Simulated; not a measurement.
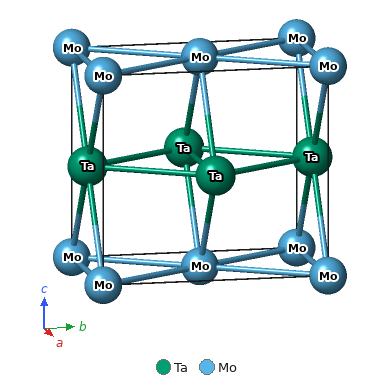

A ball-and-stick rendering, viewed slightly off an axis. The frame is the conventional unit cell; atoms at its boundary are shown with their periodic copies.

Edges and angles: a = 3.18 Å, b = 4.95 Å, c = 4.60 Å, α = 90.00°, β = 90.00°, γ = 90.00°.

Bonds shown: Mo–Mo up to 3.20 Å, Mo–Ta up to 3.13 Å, Ta–Ta up to 3.20 Å (cut-off distances).

### Count the atoms and give the formula.

TaMo. The cell holds 2 Ta, 2 Mo, counting shared atoms by their share.

### What are the crystal system and the lattice centring?

Base-centred orthorhombic.

### State the space group and its number.

Cmmm (No. 65), with Ta on 2c and Mo on 2a.

The structure comes from a structure listed in the Materials Project. The cell was then strained or its atoms displaced on purpose. An electronic-structure calculation with the program was run on it.

At this level of theory the cell isn't at rest (stretched, at -19 GPa), so its distances can differ from those at equilibrium, the more so the softer the solid.

The PBEsol single point behind this (2 atoms in its input) took 19 s on one thread (processor not recorded). The command was `dft run input.yaml --threads 1 --pin off --max-ram 1331MiB --backend cpu --events-out ev --progress --plain --runs-dir out`. The program was a development build.
